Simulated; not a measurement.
**Pt: a failed or faulty run and its cure**

System: Pt (27 atoms in the cell).
Method of run A: DFT, PBE, plane waves, PAW, Ueff = 20 eV on Pt d, no spin polarisation.

The structure derives from a Materials Project entry. Some settings of this run were made unusual or wrong on purpose. Text and figures count atoms from 1; the logs count them from 0 in places.

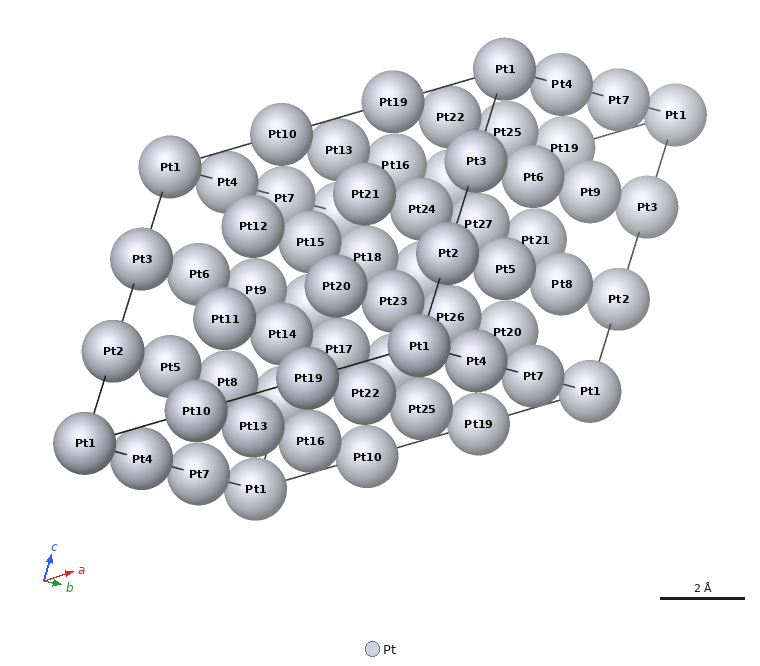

**Figure 1.** The input geometry (spheres-only view of the cell of the calculation, seen at an oblique angle; atoms are numbered from 1 in the order of the input).

### Input file, run A
```yaml
crystal:
  lattice:
    - [0.0, 5.9553460791, 5.9553460791]
    - [5.9553460791, 0.0, 5.9553460791]
    - [5.9553460791, 5.9553460791, 0.0]
  atoms:
    - { symbol: Pt, position: [0.0, 0.0, 0.0] }
    - { symbol: Pt, position: [0.0, 0.0, 0.3333333333] }
    - { symbol: Pt, position: [0.0, 0.0, 0.6666666667] }
    - { symbol: Pt, position: [0.0, 0.3333333333, 0.0] }
    - { symbol: Pt, position: [0.0, 0.3333333333, 0.3333333333] }
    - { symbol: Pt, position: [0.0, 0.3333333333, 0.6666666667] }
    - { symbol: Pt, position: [0.0, 0.6666666667, 0.0] }
    - { symbol: Pt, position: [0.0, 0.6666666667, 0.3333333333] }
    - { symbol: Pt, position: [0.0, 0.6666666667, 0.6666666667] }
    - { symbol: Pt, position: [0.3333333333, 0.0, 0.0] }
    - { symbol: Pt, position: [0.3333333333, 0.0, 0.3333333333] }
    - { symbol: Pt, position: [0.3333333333, 0.0, 0.6666666667] }
    - { symbol: Pt, position: [0.3333333333, 0.3333333333, 0.0] }
    - { symbol: Pt, position: [0.3333333333, 0.3333333333, 0.3333333333] }
    - { symbol: Pt, position: [0.3333333333, 0.3333333333, 0.6666666667] }
    - { symbol: Pt, position: [0.3333333333, 0.6666666667, 0.0] }
    - { symbol: Pt, position: [0.3333333333, 0.6666666667, 0.3333333333] }
    - { symbol: Pt, position: [0.3333333333, 0.6666666667, 0.6666666667] }
    - { symbol: Pt, position: [0.6666666667, 0.0, 0.0] }
    - { symbol: Pt, position: [0.6666666667, 0.0, 0.3333333333] }
    - { symbol: Pt, position: [0.6666666667, 0.0, 0.6666666667] }
    - { symbol: Pt, position: [0.6666666667, 0.3333333333, 0.0] }
    - { symbol: Pt, position: [0.6666666667, 0.3333333333, 0.3333333333] }
    - { symbol: Pt, position: [0.6666666667, 0.3333333333, 0.6666666667] }
    - { symbol: Pt, position: [0.6666666667, 0.6666666667, 0.0] }
    - { symbol: Pt, position: [0.6666666667, 0.6666666667, 0.3333333333] }
    - { symbol: Pt, position: [0.6666666667, 0.6666666667, 0.6666666667] }
basis:
  ecutwfc: 420
  xc_grid: 2
kpoints:
  mp_grid: { grid: [4, 4, 4], shift: [0.0, 0.0, 0.0] }
hamiltonian:
  xc: pbe
  hubbard: { sites: [{ species: Pt, l: d, u_eff: 20.0 }] }
scf:
  occupations: { method: gaussian, width: 0.1 }
  max_iter: 100
output:
  forces: true
  eigenvalues: true
  stress: true
```

Command:
```bash
dft run input.yaml --threads 4 --pin off --max-ram 8192MiB --backend cpu --events-out ev --progress --plain --runs-dir out
```

Hardware: 4 threads of AMD EPYC (Zen 3), 189 GiB of memory available, shared host.

### Output, shortened to warnings, some set-up lines, iterations and results (run A)
```
Basis set: ecut = 420 eV, 8363 PW (Γ), exchange–correlation on 120×120×120 points (8 copies of the dense FFT grid, shifted against one another)
Symmetry: 1296 space group operations
k-points: 8 of 64
Initial density: superposition of atomic densities (chi_scale 0.1, normalization cell)
[...]
SCF iter   1: F=—  HF=-337936.180952 eV  |F-HF|=—  |Δ(HF+E_count)|=         —  Δρ=2.83e-2  dr2=2.60e0  ethr=5.39e-4  ⟨swp⟩=2.2  Hψ=9622  notcnv=0
SCF iter   2: F=—  HF=-337943.184075 eV  |F-HF|=—  |Δ(HF+E_count)|=    7.00e0  Δρ=1.95e-2  dr2=1.37e0  ethr=5.36e-4  ⟨swp⟩=3.0  Hψ=4163  notcnv=0
SCF iter   3: F=—  HF=-337945.808250 eV  |F-HF|=—  |Δ(HF+E_count)|=    2.62e0  Δρ=5.33e-3  dr2=7.66e-2  ethr=2.82e-4  ⟨swp⟩=2.0  Hψ=4040  notcnv=0  defer=329
SCF iter   4: F=—  HF=-337945.830070 eV  |F-HF|=—  |Δ(HF+E_count)|=   2.18e-2  Δρ=9.44e-4  dr2=3.98e-3  ethr=1.58e-5  ⟨swp⟩=2.0  Hψ=2787  notcnv=0  defer=329
SCF iter   5: F=—  HF=-337945.831885 eV  |F-HF|=—  |Δ(HF+E_count)|=   1.81e-3  Δρ=3.63e-4  dr2=3.70e-4  ethr=8.19e-7  ⟨swp⟩=2.4  Hψ=3081  notcnv=0  defer=329
SCF iter   6: F=—  HF=-337945.832140 eV  |F-HF|=—  |Δ(HF+E_count)|=   2.55e-4  Δρ=7.15e-5  dr2=1.34e-5  ethr=7.61e-8  ⟨swp⟩=2.0  Hψ=2946  notcnv=0  defer=329
SCF iter   7: F=—  HF=-337945.833631 eV  |F-HF|=—  |Δ(HF+E_count)|=   1.49e-3  Δρ=1.43e-5  dr2=5.79e-7  ethr=2.77e-9  ⟨swp⟩=2.0  Hψ=2913  notcnv=0  defer=329
SCF iter   8: F=-337945.833632 eV  HF=-337945.833632 eV  |F-HF|=7.74e-9  |Δ(HF+E_count)|=   4.80e-7  Δρ=4.35e-6  dr2=5.60e-8  ethr=2.06e-11  ⟨swp⟩=8.5  Hψ=9163  notcnv=0
SCF 1 converged in 8 iterations: F = -337945.833632 eV  dr2 = 5.60e-8
SCF converged after 8 iterations
Free energy (F): -337945.833632 eV
Harris-Foulkes:  -337945.833632 eV  (|F-HF|=7.74e-9)
Internal energy: -337945.708266 eV  (E = F + TS)
E sigma→0 (E₀):  -337945.770949 eV
Entropy (-TS):   -0.125366 eV (-4.643 meV/atom)
Fermi energy:    15.119224 eV
--- Per-component energies (eV) ---
  E_band       = -5431.256724
  E_kinetic    = 17637.063091
  E_local      = -42054.513829  (includes V_loc(G=0)·N_el)
  E_nonlocal   = 5615.523628
  E_hartree    = 15948.239984
  E_xc         = -7088.178779
  E_vxc        = -8200.051331  (∫ρ·V_xc dr)
  E_hubbard    = 85.639392  (on-site DFT+U / exact-exchange correction)
  E_vhub       = -2439.764684  (the Hubbard potential's part of the band-sum identity)
  E_paw        = -255354.878479  (= ΣΔE_a)
  E_vpaw       = -7885.948185  (= ΣTr[D̂ρ^β])
  E_aug_tail   = 0.005725  (compensation charges beyond the density's cutoff)
  E_ewald      = -72734.609000
  E_smearing   = -0.125366  (= −TS)
  E_closure    = -0.000000  (closes the sum)
  Σ components = -337945.833632   (vs F -337945.833632, Δ=0.00e0)
--- Forces (eV/Å), atoms counted from 1 ---
  atom   1  Pt     0.00000000     0.00000000     0.00000000
  atom   2  Pt     0.00000000     0.00000000     0.00000000
  atom   3  Pt     0.00000000    -0.00000000    -0.00000000
  atom   4  Pt    -0.00000000    -0.00000000    -0.00000000
  atom   5  Pt    -0.00000000    -0.00000000     0.00000000
  atom   6  Pt     0.00000000    -0.00000000    -0.00000000
  atom   7  Pt     0.00000000     0.00000000    -0.00000000
  atom   8  Pt    -0.00000000    -0.00000000    -0.00000000
  atom   9  Pt    -0.00000000    -0.00000000    -0.00000000
  atom  10  Pt    -0.00000000     0.00000000     0.00000000
  atom  11  Pt    -0.00000000     0.00000000     0.00000000
  atom  12  Pt     0.00000000     0.00000000     0.00000000
  atom  13  Pt    -0.00000000    -0.00000000    -0.00000000
  atom  14  Pt    -0.00000000    -0.00000000    -0.00000000
  atom  15  Pt     0.00000000    -0.00000000    -0.00000000
  atom  16  Pt    -0.00000000    -0.00000000    -0.00000000
  atom  17  Pt    -0.00000000     0.00000000    -0.00000000
  atom  18  Pt    -0.00000000     0.00000000    -0.00000000
  atom  19  Pt    -0.00000000     0.00000000     0.00000000
  atom  20  Pt     0.00000000     0.00000000    -0.00000000
  atom  21  Pt     0.00000000    -0.00000000    -0.00000000
  atom  22  Pt    -0.00000000    -0.00000000    -0.00000000
  atom  23  Pt    -0.00000000    -0.00000000    -0.00000000
  atom  24  Pt     0.00000000    -0.00000000    -0.00000000
  atom  25  Pt     0.00000000     0.00000000    -0.00000000
  atom  26  Pt    -0.00000000     0.00000000    -0.00000000
  atom  27  Pt    -0.00000000    -0.00000000    -0.00000000
[...]
```

Question: Diagnose this run and give a change of the input that cures it.

Answer: The input was spoiled on purpose: an enormous or negative U (`hamiltonian.hubbard`). Such a U lies far outside the physical range. The program still converged; that alone doesn't make its numbers results for the intended system.

A run of the same system that converges differs from this input as follows (lines with − go, lines with + come):
```diff
-  hubbard: { sites: [{ species: Pt, l: d, u_eff: 20.0 }] }
-  max_iter: 100
+  write_density: true
+  write_potential: true
+  elf: true
+  volumetric_format: npy
```

### Output, shortened to warnings, some set-up lines, iterations and results (run B)
```
Basis set: ecut = 420 eV, 8363 PW (Γ), exchange–correlation on 120×120×120 points (8 copies of the dense FFT grid, shifted against one another)
Symmetry: 1296 space group operations
k-points: 8 of 64
Initial density: superposition of atomic densities (neutral atoms: chi_scale 0, normalization atom), corrected by the library's trained network
[...]
SCF iter   1: F=—  HF=-338121.575303 eV  |F-HF|=—  |Δ(HF+E_count)|=         —  Δρ=3.26e-3  dr2=7.10e-3  ethr=1.77e-3  ⟨swp⟩=5.0  Hψ=7389  notcnv=0  defer=164
SCF iter   2: F=—  HF=-338121.598405 eV  |F-HF|=—  |Δ(HF+E_count)|=   2.31e-2  Δρ=1.79e-3  dr2=2.13e-3  ethr=1.46e-6  ⟨swp⟩=3.0  Hψ=4780  notcnv=0  defer=179
SCF iter   3: F=—  HF=-338121.603418 eV  |F-HF|=—  |Δ(HF+E_count)|=   5.01e-3  Δρ=1.27e-4  dr2=2.08e-5  ethr=4.38e-7  ⟨swp⟩=2.0  Hψ=3116  notcnv=0  defer=179
SCF iter   4: F=—  HF=-338121.604296 eV  |F-HF|=—  |Δ(HF+E_count)|=   8.78e-4  Δρ=4.70e-5  dr2=4.17e-6  ethr=4.28e-9  ⟨swp⟩=2.1  Hψ=3495  notcnv=0  defer=179
SCF iter   5: F=—  HF=-338121.604297 eV  |F-HF|=—  |Δ(HF+E_count)|=   1.13e-6  Δρ=1.42e-5  dr2=5.31e-7  ethr=8.58e-10  ⟨swp⟩=2.1  Hψ=2786  notcnv=0  defer=179
SCF iter   6: F=-338121.604297 eV  HF=-338121.604297 eV  |F-HF|=4.66e-9  |Δ(HF+E_count)|=   2.43e-8  Δρ=3.25e-6  dr2=3.57e-8  ethr=2.06e-11  ⟨swp⟩=10.2  Hψ=13562  notcnv=0
SCF 1 converged in 6 iterations: F = -338121.604297 eV  dr2 = 3.57e-8
SCF converged after 6 iterations
Free energy (F): -338121.604297 eV
Harris-Foulkes:  -338121.604297 eV  (|F-HF|=4.66e-9)
Internal energy: -338121.314406 eV  (E = F + TS)
E sigma→0 (E₀):  -338121.459352 eV
Entropy (-TS):   -0.289891 eV (-10.737 meV/atom)
Fermi energy:    22.303586 eV
--- Per-component energies (eV) ---
  E_band       = -3919.973984
  E_kinetic    = 17201.381952
  E_local      = -40767.447202  (includes V_loc(G=0)·N_el)
  E_nonlocal   = 5396.110269
  E_hartree    = 15102.202167
  E_xc         = -7063.258671
  E_vxc        = -8170.271921  (∫ρ·V_xc dr)
  E_paw        = -255255.699422  (= ΣΔE_a)
  E_vpaw       = -7784.177213  (= ΣTr[D̂ρ^β])
  E_aug_tail   = 0.005501  (compensation charges beyond the density's cutoff)
  E_ewald      = -72734.609000
  E_smearing   = -0.289891  (= −TS)
  E_closure    = -0.000000  (closes the sum)
  Σ components = -338121.604297   (vs F -338121.604297, Δ=0.00e0)
--- Forces (eV/Å), atoms counted from 1 ---
  atom   1  Pt    -0.00000000    -0.00000000     0.00000000
  atom   2  Pt     0.00000000    -0.00000000     0.00000000
  atom   3  Pt    -0.00000000    -0.00000000     0.00000000
  atom   4  Pt    -0.00000000    -0.00000000    -0.00000000
  atom   5  Pt    -0.00000000    -0.00000000     0.00000000
  atom   6  Pt     0.00000000    -0.00000000    -0.00000000
  atom   7  Pt    -0.00000000    -0.00000000     0.00000000
  atom   8  Pt     0.00000000    -0.00000000    -0.00000000
  atom   9  Pt     0.00000000    -0.00000000    -0.00000000
  atom  10  Pt     0.00000000     0.00000000     0.00000000
  atom  11  Pt     0.00000000    -0.00000000    -0.00000000
  atom  12  Pt     0.00000000     0.00000000     0.00000000
  atom  13  Pt     0.00000000    -0.00000000     0.00000000
  atom  14  Pt     0.00000000    -0.00000000    -0.00000000
  atom  15  Pt     0.00000000     0.00000000    -0.00000000
  atom  16  Pt     0.00000000    -0.00000000     0.00000000
  atom  17  Pt     0.00000000    -0.00000000    -0.00000000
  atom  18  Pt     0.00000000    -0.00000000     0.00000000
  atom  19  Pt     0.00000000     0.00000000     0.00000000
  atom  20  Pt     0.00000000     0.00000000    -0.00000000
  atom  21  Pt     0.00000000     0.00000000     0.00000000
  atom  22  Pt     0.00000000     0.00000000     0.00000000
  atom  23  Pt     0.00000000     0.00000000    -0.00000000
  atom  24  Pt     0.00000000     0.00000000     0.00000000
  atom  25  Pt     0.00000000    -0.00000000    -0.00000000
  atom  26  Pt     0.00000000     0.00000000    -0.00000000
  atom  27  Pt     0.00000000     0.00000000    -0.00000000
  max |Σ_I F_I| component: 2.82e-27 eV/Å
--- Stress (GPa, compression-positive) ---
        0.109626       0.000000       0.000000
[...]
```

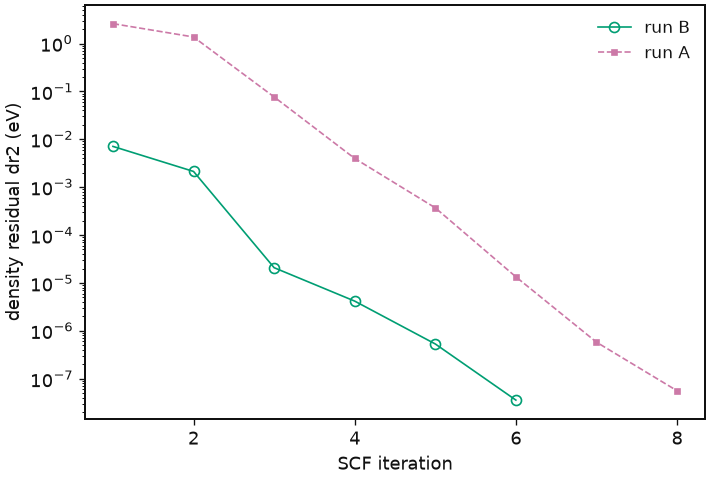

**Figure 2.** Convergence of the two runs: density residual dr2 against the SCF iteration. Run B takes 6 iterations in all, and run A takes 8.

### The two runs side by side

| quantity | run A | run B |
| --- | --- | --- |
| outcome | converged | converged |
| free energy per atom (eV) | −12516.5124 | −12523.0224 |
| energy per atom, smearing taken to zero (eV) | −12516.5100 | −12523.0170 |
| gap on the mesh (eV) | 0.00 | 0.00 |
| pressure (GPa) | 33.59 | 0.11 |
| largest force (eV/Å) | 0.000 | 0.000 |
| SCF iterations | 8 | 6 |
| irreducible k-points | 8 | 8 |
| plane waves at Γ | 8363 | 8363 |
| wall time (shared host) | 51 s | 38 s |

The total energies belong to different models, so their difference says nothing on which is more stable or more accurate. The pressure goes from 33.59 to 0.11 GPa. The SCF takes 6 iterations against 8. The two runs start from different initial densities, which also moves the count.

Notes on run B: Spin–orbit coupling is left out, which matters for Pt.
